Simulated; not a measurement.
# From CoPd to FeRh

System: CoPd (P4/mmm, 2 atoms in the cell).
Method of run A: DFT PBE, scalar-relativistic, plane waves, PAW, spin-polarised.
System of run B: FeRh (2 atoms in the cell).

On run A: The structure was made by swapping elements on the sites of another compound; it need not be a known phase. On run B: The structure was made by swapping elements on the sites of another compound; it need not be a known phase. It belongs to a series of runs on one base structure; here: Mn -> Fe, Pd -> Rh on all its sites, cell and atoms relaxed. Text and figures count atoms from 1; the logs count them from 0 in places.

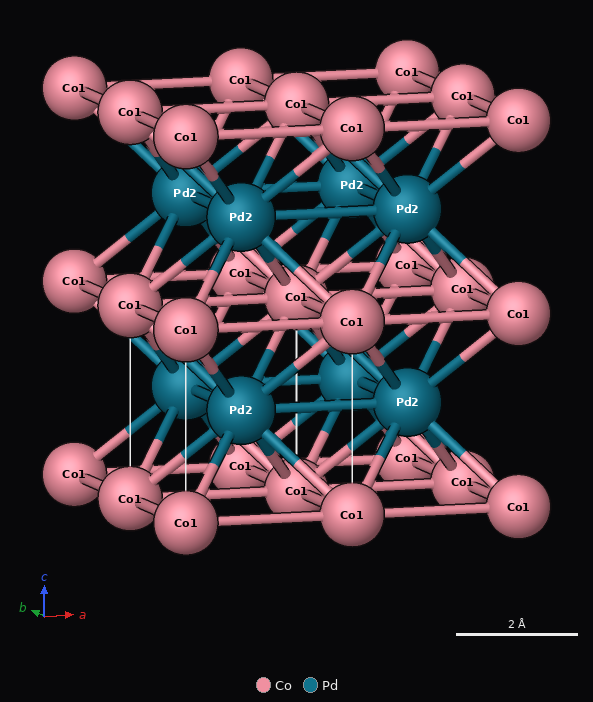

Fig. 1: The input geometry (ball-and-stick view of the cell of the calculation, repeated 2 × 2 × 2, seen slightly off an axis; atoms are numbered from 1 in the order of the input). Near neighbours in the crystal (not all of them lie inside the picture): Co has 4 Co at 2.91 Å and 8 Pd at 2.62 Å; Pd has 8 Co at 2.62 Å and 4 Pd at 2.91 Å.

## Input file, run A
```yaml
crystal:
  lattice:
    - [2.9142652284, 0.0, 0.0]
    - [0.0, 2.9142652284, 0.0]
    - [0.0, 0.0, 3.2437764415]
  atoms:
    - { symbol: Co, position: [0.0, 0.0, 0.0], spin: 2.29 }
    - { symbol: Pd, position: [0.5, 0.5, 0.5], spin: 0.36 }
basis:
  ecutwfc: 420
kpoints:
  mp_grid: { grid: [14, 14, 14] }
hamiltonian:
  xc: pbe
scf:
  occupations: { method: gaussian, width: 0.1 }
output:
  forces: true
  stress: true
  eigenvalues: true
  populations: true
magnetization:
  spin_polarized: true
relax:
  adjacent_minimum: "off"
  f_tol: 0.01
  max_steps: 60
  cell: { stress_tol: 0.1 }
```

Hardware: 1 thread of an x86-64 CPU, shared host.

## Output, shortened to warnings, some set-up lines, iterations and results (run A)
```
Basis set: ecut = 420 eV, 535 PW (Γ), exchange–correlation on 40×40×48 points (8 copies of the dense FFT grid, shifted against one another)
Symmetry: 16 space group operations
k-points: 288 of 2744
Initial density: superposition of atomic densities (chi_scale 0.1, normalization cell)
[...]
SCF iter   1: F=—  HF=-12099.905138 eV  |F-HF|=—  |Δ(HF+E_count)|=         —  Δρ=1.34e-1 (↑1.01e-1 ↓1.34e-1)  dr2=2.11e1  dr2_m=9.26e-2  M=2.431 μB ∫|m|=2.476 μB  β_m=0.30  …
SCF iter   2: F=—  HF=-12098.948263 eV  |F-HF|=—  |Δ(HF+E_count)|=   9.57e-1  Δρ=4.98e-2 (↑3.86e-2 ↓4.98e-2)  dr2=3.19e0  dr2_m=1.39e-2  M=2.435 μB ∫|m|=2.516 μB  β_m=0.37  …
SCF iter   3: F=—  HF=-12098.628815 eV  |F-HF|=—  |Δ(HF+E_count)|=   3.19e-1  Δρ=1.89e-2 (↑1.77e-2 ↓1.89e-2)  dr2=1.97e-1  dr2_m=1.34e-2  M=2.312 μB ∫|m|=2.437 μB  β_m=0.39  …
SCF iter   4: F=—  HF=-12098.661535 eV  |F-HF|=—  |Δ(HF+E_count)|=         —  Δρ=1.63e-2 (↑9.31e-3 ↓1.63e-2)  dr2=5.76e-2  dr2_m=7.85e-3  M=2.321 μB ∫|m|=2.457 μB  β_m=0.39  …
SCF iter   5: F=—  HF=-12098.653564 eV  |F-HF|=—  |Δ(HF+E_count)|=   7.97e-3  Δρ=7.18e-3 (↑5.91e-3 ↓7.18e-3)  dr2=2.68e-2  dr2_m=2.91e-3  M=2.292 μB ∫|m|=2.438 μB  β_m=0.40  …
[... 115 lines ...]
SCF iter   7: F=—  HF=-12098.854650 eV  |F-HF|=—  |Δ(HF+E_count)|=   1.24e-9  Δρ=4.46e-7 (↑4.46e-7 ↓3.86e-7)  dr2=5.29e-11  dr2_m=2.49e-11  M=2.276 μB ∫|m|=2.496 μB  β_m=0.84 …
SCF iter   8: F=—  HF=-12098.854650 eV  |F-HF|=—  |Δ(HF+E_count)|=  4.73e-11  Δρ=1.56e-7 (↑5.36e-8 ↓1.56e-7)  dr2=5.72e-12  dr2_m=1.77e-12  M=2.276 μB ∫|m|=2.496 μB  β_m=0.87 …
SCF iter   9: F=-12098.854650 eV  HF=-12098.854650 eV  |F-HF|=1.82e-12  |Δ(HF+E_count)|=  5.46e-12  Δρ=1.30e-7 (↑3.57e-8 ↓1.30e-7)  dr2=3.00e-12  dr2_m=8.46e-13  M=2.276 μB …
SCF 11 converged in 9 iterations: F = -12098.854650 eV  dr2 = 3.00e-12
relax step  11: F+E_penalty+E_count = -12098.85464980 eV  Δ(F+E_penalty+E_count) = -1.368e-4 eV  max|allowed force component| = 1.972e-29 eV/Å  Δτ_max = 0.0000 Å  P = +0.048 …
basis re-selected at this cell: Δ(F+E_penalty+E_count) = -1.368e-4 eV, ΔP = +0.007 GPa vs the last step (what re-selecting the basis moved, of the pressure what is left beyond the Pulay correction that the steps carried, after the strain that the cell walked since its last selection, with what the …
SCF converged after 9 iterations
Magnetization: 2.2759 μB (18.6379 up, 16.3621 down)
Absolute magnetization: 2.4959 μB (∫|ρ↑−ρ↓|, with the PAW one-centre terms)
Spin contamination: 0.0583 ħ² per cell (⟨S²⟩ above its minimum at these occupations)
Per-site moments (μB) at R_I (Å): [(1.981914246325978, 1.0973982964726956), (0.3919226834916913, 1.0973982964726956)]
Free energy (F): -12098.854650 eV
Harris-Foulkes:  -12098.854650 eV  (|F-HF|=1.82e-12)
Internal energy: -12098.843057 eV  (E = F + TS)
E sigma→0 (E₀):  -12098.848853 eV
Entropy (-TS):   -0.011593 eV (-5.797 meV/atom)
Fermi energy:    18.790894 eV
--- Per-component energies (eV) ---
  E_band       = -408.832969
  E_kinetic    = 963.551798
  E_local      = -4731.237227  (includes V_loc(G=0)·N_el)
  E_nonlocal   = 673.643609
  E_hartree    = 1959.943900
  E_xc         = -326.712369
  E_vxc        = -415.506058  (∫ρ·V_xc dr)
  E_paw        = -5266.200509  (= ΣΔE_a)
  E_vpaw       = -819.173125  (= ΣTr[D̂ρ^β])
  E_aug_tail   = 0.000240  (compensation charges beyond the density's cutoff)
  E_ewald      = -5371.832499
  E_smearing   = -0.011593  (= −TS)
  E_closure    = 0.000000  (closes the sum)
  Σ components = -12098.854650   (vs F -12098.854650, Δ=0.00e0)
--- Forces (eV/Å), atoms counted from 1 ---
  atom   1  Co     0.00000000     0.00000000    -0.00000000
  atom   2  Pd    -0.00000000     0.00000000     0.00000000
  max |Σ_I F_I| component: 3.63e-29 eV/Å
--- Stress (GPa, compression-positive) ---
        0.049115      -0.000000       0.000000
       -0.000000       0.049115      -0.000000
        0.000000      -0.000000       0.045597
  P = ⅓ Tr σ = 0.0479 GPa (0.479 kbar)
--- Relaxed structure (9 steps of the walk, 9 accepted, 2 SCFs on fresh bases) ---
[...]
```

For run B the input was changed thus:
```diff
-    - [2.9142652284, 0.0, 0.0]
-    - [0.0, 2.9142652284, 0.0]
-    - [0.0, 0.0, 3.2437764415]
+    - [3.0105327465, 0.0, 0.0]
+    - [0.0, 3.0105327465, 0.0]
+    - [0.0, 0.0, 3.0075954061]
-    - { symbol: Co, position: [0.0, 0.0, 0.0], spin: 2.29 }
-    - { symbol: Pd, position: [0.5, 0.5, 0.5], spin: 0.36 }
+    - { symbol: Fe, position: [0.0, 0.0, 0.0], spin: 3.54 }
+    - { symbol: Rh, position: [0.5, 0.5, 0.5], spin: 1.14 }
```

What does this change do to the results?

The total energies belong to different systems, so their difference says nothing on which is more stable or more accurate. The net moment of the cell goes from 2.28 to 4.24 μB. The volume per atom goes from 13.35 to 13.61 Å³. The SCF takes 25 iterations over all geometry steps against 103.

## Output, shortened to warnings, some set-up lines, iterations and results (run B)
```
Basis set: ecut = 420 eV, 515 PW (Γ), exchange–correlation on 48×48×48 points (8 copies of the dense FFT grid, shifted against one another)
Symmetry: 16 space group operations
k-points: 288 of 2744
Initial density: superposition of atomic densities (chi_scale 0.1, normalization cell)
[...]
SCF iter   1: F=—  HF=-10884.040002 eV  |F-HF|=—  |Δ(HF+E_count)|=         —  Δρ=6.23e-2 (↑3.79e-2 ↓6.23e-2)  dr2=2.43e0  dr2_m=1.08e-1  M=4.344 μB ∫|m|=4.366 μB  β_m=0.30  …
SCF iter   2: F=—  HF=-10883.476730 eV  |F-HF|=—  |Δ(HF+E_count)|=   5.63e-1  Δρ=4.03e-2 (↑2.22e-2 ↓4.03e-2)  dr2=9.46e-1  dr2_m=6.34e-2  M=4.322 μB ∫|m|=4.361 μB  β_m=0.52  …
SCF iter   3: F=—  HF=-10883.459084 eV  |F-HF|=—  |Δ(HF+E_count)|=   1.76e-2  Δρ=1.76e-2 (↑1.76e-2 ↓1.64e-2)  dr2=2.59e-1  dr2_m=5.13e-3  M=4.287 μB ∫|m|=4.372 μB  β_m=0.44  …
SCF iter   4: F=—  HF=-10883.408752 eV  |F-HF|=—  |Δ(HF+E_count)|=         —  Δρ=9.14e-3 (↑6.85e-3 ↓9.14e-3)  dr2=2.61e-2  dr2_m=7.50e-3  M=4.268 μB ∫|m|=4.358 μB  β_m=0.44  …
SCF iter   5: F=—  HF=-10883.436825 eV  |F-HF|=—  |Δ(HF+E_count)|=   2.81e-2  Δρ=6.37e-3 (↑6.37e-3 ↓4.84e-3)  dr2=1.98e-2  dr2_m=2.20e-3  M=4.267 μB ∫|m|=4.365 μB  β_m=0.40  …
[... 21 lines ...]
SCF iter   5: F=—  HF=-10883.447687 eV  |F-HF|=—  |Δ(HF+E_count)|=   2.94e-9  Δρ=4.40e-7 (↑2.72e-7 ↓4.40e-7)  dr2=3.14e-11  dr2_m=2.12e-11  M=4.244 μB ∫|m|=4.361 μB  β_m=0.70 …
SCF iter   6: F=—  HF=-10883.447687 eV  |F-HF|=—  |Δ(HF+E_count)|=  7.99e-10  Δρ=1.91e-7 (↑1.16e-7 ↓1.91e-7)  dr2=9.98e-12  dr2_m=4.00e-12  M=4.244 μB ∫|m|=4.361 μB  β_m=0.77 …
SCF iter   7: F=-10883.447687 eV  HF=-10883.447687 eV  |F-HF|=0.00e0  |Δ(HF+E_count)|=  6.55e-11  Δρ=5.67e-8 (↑4.73e-8 ↓5.67e-8)  dr2=1.27e-12  dr2_m=3.06e-13  M=4.244 μB …
SCF 3 converged in 7 iterations: F = -10883.447687 eV  dr2 = 1.27e-12
relax step   3: F+E_penalty+E_count = -10883.44768653 eV  Δ(F+E_penalty+E_count) = +2.538e-5 eV  max|allowed force component| = 1.321e-29 eV/Å  Δτ_max = 0.0000 Å  P = +0.073 …
basis re-selected at this cell: Δ(F+E_penalty+E_count) = +2.538e-5 eV, ΔP = +0.000 GPa vs the last step (what re-selecting the basis moved, of the pressure what is left beyond the Pulay correction that the steps carried, after the strain that the cell walked since its last selection, with what the …
SCF converged after 7 iterations
Magnetization: 4.2437 μB (18.6218 up, 14.3782 down)
Absolute magnetization: 4.3614 μB (∫|ρ↑−ρ↓|, with the PAW one-centre terms)
Spin contamination: 0.0581 ħ² per cell (⟨S²⟩ above its minimum at these occupations)
Per-site moments (μB) at R_I (Å): [(3.212174872009616, 1.0745010795312782), (1.043824669343188, 1.0745010795312782)]
Free energy (F): -10883.447687 eV
Harris-Foulkes:  -10883.447687 eV  (|F-HF|=0.00e0)
Internal energy: -10883.436478 eV  (E = F + TS)
E sigma→0 (E₀):  -10883.442082 eV
Entropy (-TS):   -0.011208 eV (-5.604 meV/atom)
Fermi energy:    19.198699 eV
--- Per-component energies (eV) ---
  E_band       = -351.272940
  E_kinetic    = 917.865938
  E_local      = -3834.596081  (includes V_loc(G=0)·N_el)
  E_nonlocal   = 578.626558
  E_hartree    = 1494.170780
  E_xc         = -338.052120
  E_vxc        = -427.994708  (∫ρ·V_xc dr)
  E_paw        = -4955.752695  (= ΣΔE_a)
  E_vpaw       = -573.517750  (= ΣTr[D̂ρ^β])
  E_aug_tail   = 0.001620  (compensation charges beyond the density's cutoff)
  E_ewald      = -4745.700477
  E_smearing   = -0.011208  (= −TS)
  E_closure    = 0.000000  (closes the sum)
  Σ components = -10883.447687   (vs F -10883.447687, Δ=0.00e0)
--- Forces (eV/Å), atoms counted from 1 ---
  atom   1  Fe    -0.00000000    -0.00000000     0.00000000
  atom   2  Rh     0.00000000     0.00000000     0.00000000
  max |Σ_I F_I| component: 2.41e-29 eV/Å
--- Stress (GPa, compression-positive) ---
        0.064212       0.000000       0.000000
        0.000000       0.064212       0.000000
        0.000000       0.000000       0.089814
  P = ⅓ Tr σ = 0.0727 GPa (0.727 kbar)
--- Relaxed structure (2 steps of the walk, 2 accepted, 1 SCFs on fresh bases) ---
  F+E_penalty+E_count = -10883.44768653 eV   max|allowed force component| = 1.321e-29 eV/Å   (the final SCF, on the basis selected at the relaxed cell)
  cell:  # Å, volume = 27.2118 Å³
    - [3.0080981485536613, 2.4081959012212935e-35, 0.0]
    - [2.4081959012212935e-35, 3.0080981485536613, 0.0]
[...]
```

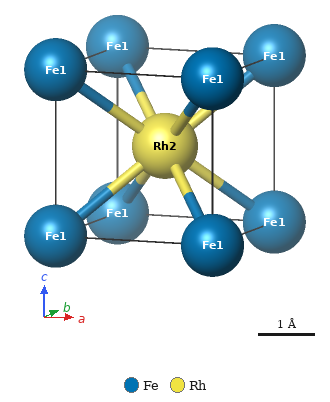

Fig. 2: The input structure of run B (ball-and-stick view of the cell of the calculation, seen slightly off an axis; atoms are numbered from 1 in the order of the input).

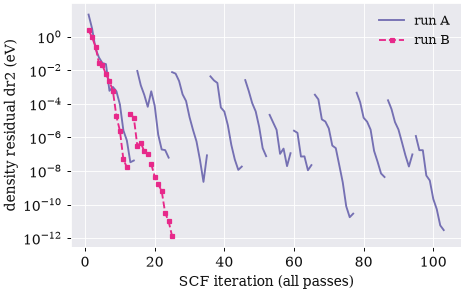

Fig. 3: Convergence of the two runs: density residual dr2 against the SCF iteration. A break in a curve parts two SCF passes. Run A takes 103 iterations in all, and run B takes 25.

## The two runs side by side

| quantity | run A | run B |
| --- | --- | --- |
| outcome | converged | converged |
| free energy per atom (eV) | −6049.4273 | −5441.7238 |
| energy per atom, smearing taken to zero (eV) | −6049.4244 | −5441.7210 |
| gap on the mesh (eV) | 0.00 | 0.00 |
| net moment of the cell (μB) | 2.28 | 4.24 |
| absolute moment of the cell (μB) | 2.50 | 4.36 |
| pressure (GPa) | 0.05 | 0.07 |
| volume per atom (Å³) | 13.35 | 13.61 |
| largest force (eV/Å) | 0.000 | 0.000 |
| SCF iterations | 103 | 25 |
| irreducible k-points | 288 | 288 |
| wall time (shared host) | 2.1 min | 37 s |
